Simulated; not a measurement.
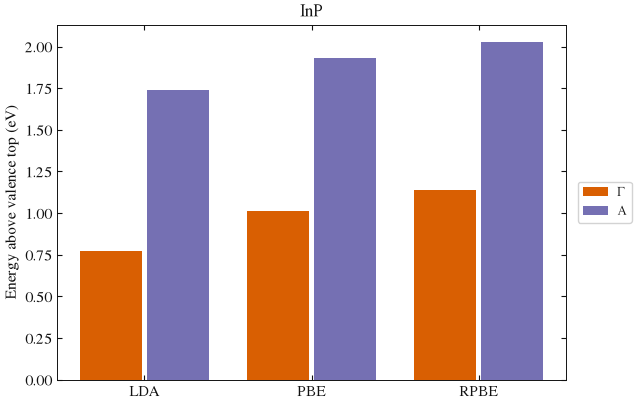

Lowest conduction level at each named k point, counted from the valence-band top at Γ, by several methods on one cell of wurtzite InP, space group P6_3mc, 4 atoms in the cell, volume scaled by a factor 0.94; a = 4.083 Å, c = 6.700 Å (hexagonal axes). All runs are without spin-orbit coupling and carry no moments. The cell is at 7 GPa in PBE.

```csv
method,program,Γ (eV),A (eV)
LDA,unnamed code,0.77,1.74
PBE,unnamed code,1.01,1.93
RPBE,unnamed code,1.14,2.03
```

> Estimate the r2SCAN values. It was run as: r2SCAN, built-in PAW, 7×7×4 k mesh, 500 eV cutoff, Fermi-Dirac smearing of 0.05 eV.

A meta-GGA of this kind opens the gap over the LDA and GGA values shown, the highest of which is 1.14 eV (RPBE) at Γ. r2SCAN gives 1.48 eV at Γ and 2.33 eV at A, which is +0.47 eV from PBE at Γ.

> Does r2SCAN shift these levels rigidly from PBE?

The shifts are +0.47 eV at Γ and +0.40 eV at A: a spread of 0.07 eV on a mean of 0.44 eV, so one shift describes them only roughly.

> How do the methods rank at Γ?

From low to high: LDA 0.77, PBE 1.01, RPBE 1.14, r2SCAN 1.48 eV.

Settings. LDA: built-in PAW, 7×7×4 k mesh, 420 eV cutoff, Fermi-Dirac smearing of 0.05 eV. PBE: built-in PAW, 7×7×4 k mesh, 420 eV cutoff, Fermi-Dirac smearing of 0.05 eV. RPBE: built-in PAW, 7×7×4 k mesh, 420 eV cutoff, Fermi-Dirac smearing of 0.05 eV.

These are four of the 6 methods that were run on this cell. Runs that lie over 0.07 eV from the median of the programs for their method weren't drawn. Spin-orbit coupling is left out, which matters for In. LDA, GGA and most meta-GGA functionals understate gaps. The usual form of InP is zincblende. LDA, RPBE and r2SCAN: the PAW data sets were made with another functional.

Wall-clock times with 4 atoms in the input: RPBE single point, 2.6 s on 2 threads; LDA single point, 3.2 s on one thread; r2SCAN single point, 8.8 s on one thread; PBE single point, 9.5 s on one thread. They ran on Arm Neoverse V1 or Intel Xeon at 2.3 GHz. Launch command of the longest: `dft run input.yaml --threads 1 --pin off --max-ram 3584MiB --backend cpu --events-out ev --progress --plain --runs-dir out`. Each time covers all that its run computed. The hosts were shared, and the program was a development build.
